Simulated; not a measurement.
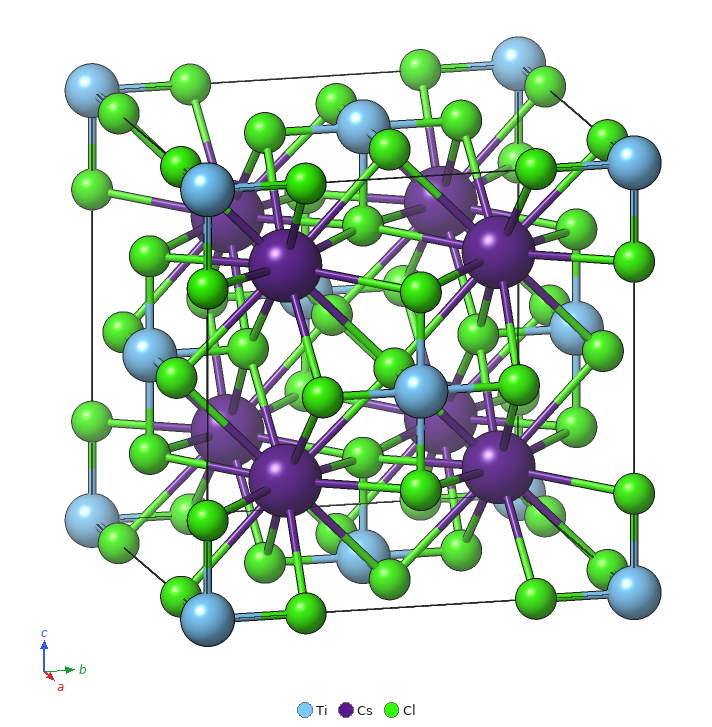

Ball-and-stick representation of a periodic structure, projected slightly off an axis. The lines enclose the conventional unit cell; boundary atoms appear with their images. Cell: a = 10.23 Å, b = 10.23 Å, c = 10.23 Å, α = 90.00°, β = 90.00°, γ = 90.00°.

The model is a structure as deposited in the Crystallography Open Database, scaled to 100.3 % of the listed volume; its atoms and cell weren't optimised. The program was used for an electronic-structure calculation on it.

What is this?

Answer. The solid is Cs2TiCl6. It belongs to space group Fm-3m (No. 225) and has a face-centred cubic lattice. Counting shared atoms by their share gives 8 Cs, 4 Ti, 24 Cl, or 36 atoms. Each Ti atom is coordinated by six Cl in an octahedral arrangement at about 2.4 Å. Cs bonds to twelve Cl in a cuboctahedral arrangement at about 3.6 Å. The coordination shell of Cl holds four Cs and one Ti in a distorted square pyramidal arrangement (about 3.6 Å to Cs, 2.4 Å to Ti). With all bonds counted the structure is a three-dimensional framework. Leaving out the bonds to Cs, what remains is separate TiCl6 groups.

Level of theory and settings: DFT, PAW plane waves, r2SCAN, a 500 eV plane-wave basis, k-points about 0.21 Å⁻¹ apart, Fermi-Dirac smearing of 0.018 eV, no spin polarisation.

Metal or not?

Answer. A semiconductor at this level, with a gap of 2.55 eV on the k-mesh.

How are the electrons shared out in a Bader analysis?

Answer. Cs +0.88 e; Ti +2.12 e; Cl -0.65 e.

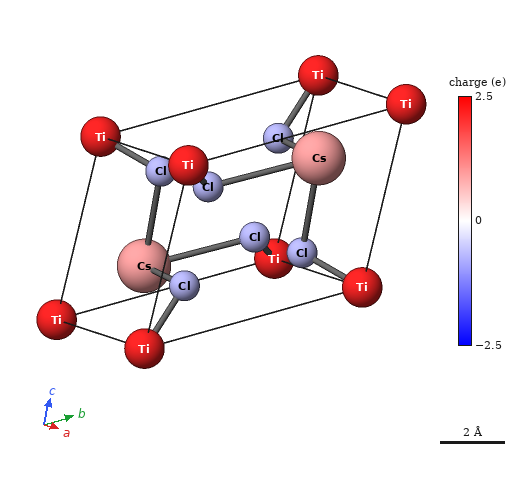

The atoms coloured by those charges. The run's cell of 9 atoms is drawn, so axes and origin can differ from the first picture.

Does this geometry sit at a stationary point of the energy?

Answer. Nearly. The largest force is 0.01 eV/Å. The pressure is 0.5 GPa, so the cell would expand.

Time and hardware: the run behind this (9 atoms in its input) took 68 s of wall time on one thread (processor not recorded). The program was a development build.
